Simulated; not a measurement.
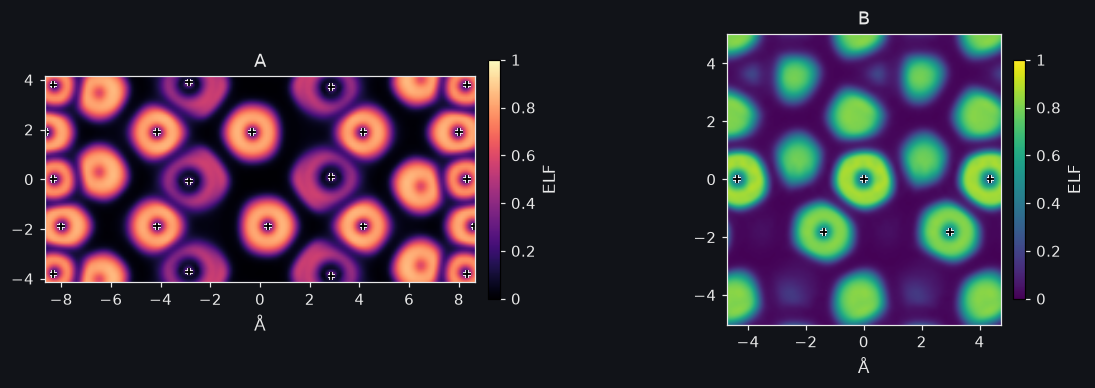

The ELF of 2 systems, each on a plane through atoms (crosses mark nuclei in the plane).

The calculation used DFT, PBE0, plane waves, PAW.

System 1: YF3, the (110) plane of the conventional cell. Space group Pnma; a cell that goes back to a database of computed crystals (as listed there, or changed since), not necessarily the ambient phase; started from the database structure prototype, which need not be the ambient phase.

```xyz
16
Lattice="6.3771 0.0000 0.0000 0.0000 6.8615 0.0000 0.0000 0.0000 4.3753" Properties=species:S:1:pos:R:3 pbc="T T T"
Y     4.0246    5.1461    4.1038
Y     5.5410    1.7154    1.9162
Y     0.8361    5.1461    2.4591
Y     2.3524    1.7154    0.2715
F     1.0541    2.9971    1.6615
F     2.1345    3.8644    3.8492
F     4.2426    0.4336    0.5261
F     5.3230    6.4279    2.7138
F     3.3320    1.7154    2.5733
F     6.2337    5.1461    0.3857
F     0.1434    1.7154    3.9896
F     3.0451    5.1461    1.8020
F     1.0541    0.4336    1.6615
F     2.1345    6.4279    3.8492
F     4.2426    2.9971    0.5261
F     5.3230    3.8644    2.7138
```

System 2: Bi2MoO6, the (101) plane of the conventional cell. Space group Cmce; a cell that goes back to a database of computed crystals (as listed there, or changed since), not necessarily the ambient phase; started from the database structure prototype, which need not be the ambient phase; not relaxed (largest force 0.7 eV/Å); computed pressure about −3 GPa in this cell; computed without spin polarisation.

```
Bi Mo O
1.0
     5.37515    0.00000    0.00000
     0.00000   16.62899    0.00000
     0.00000    0.00000    5.38637
Bi Mo O
8 4 24
Direct
  0.00000 0.82738 0.52299
  0.50000 0.32738 0.52299
  0.00000 0.17262 0.47701
  0.50000 0.67262 0.47701
  0.00000 0.67262 0.02299
  0.50000 0.17262 0.02299
  0.00000 0.32738 0.97701
  0.50000 0.82738 0.97701
  0.00000 0.00000 0.00000
  0.50000 0.50000 0.00000
  0.00000 0.50000 0.50000
  0.50000 0.00000 0.50000
  0.00000 0.10989 0.07678
  0.50000 0.60989 0.07678
  0.00000 0.39011 0.57678
  0.50000 0.89011 0.57678
  0.25000 0.24992 0.25000
  0.75000 0.74992 0.25000
  0.25000 0.48126 0.25000
  0.75000 0.98126 0.25000
  0.25000 0.25008 0.75000
  0.75000 0.75008 0.75000
  0.25000 0.51874 0.75000
  0.75000 0.01874 0.75000
  0.00000 0.60989 0.42322
  0.50000 0.10989 0.42322
  0.25000 0.01874 0.75000
  0.75000 0.51874 0.75000
  0.25000 0.98126 0.25000
  0.75000 0.48126 0.25000
  0.00000 0.89011 0.92322
  0.50000 0.39011 0.92322
  0.25000 0.75008 0.75000
  0.75000 0.25008 0.75000
  0.25000 0.74992 0.25000
  0.75000 0.24992 0.25000
```

**Which map belongs to which system?**

Panel A is system 2, Bi2MoO6: the plane holds Bi, Mo and O. Bi–O (2.23 Å): the ELF peaks at about 0.85 in the valence shell of O, 0.6 Å from its nucleus, and drops to about 0.20 between the two atoms (no shared electron pair shows on this line). Panel B is system 1, YF3: the plane holds Y and F. Y–F (2.29 Å): the ELF is about 0.10 at the midpoint (a largely ionic contact).

Cost: of two timed runs behind this (PBE0 single point; inputs of 16 to 18 atoms), the shorter needed 1.7 min of wall time and the longer 3.7 min, on one NVIDIA H100 GPU, with 2 threads of AMD EPYC 7R13 (Zen 3). The hosts were shared with other jobs. The program was a development build.
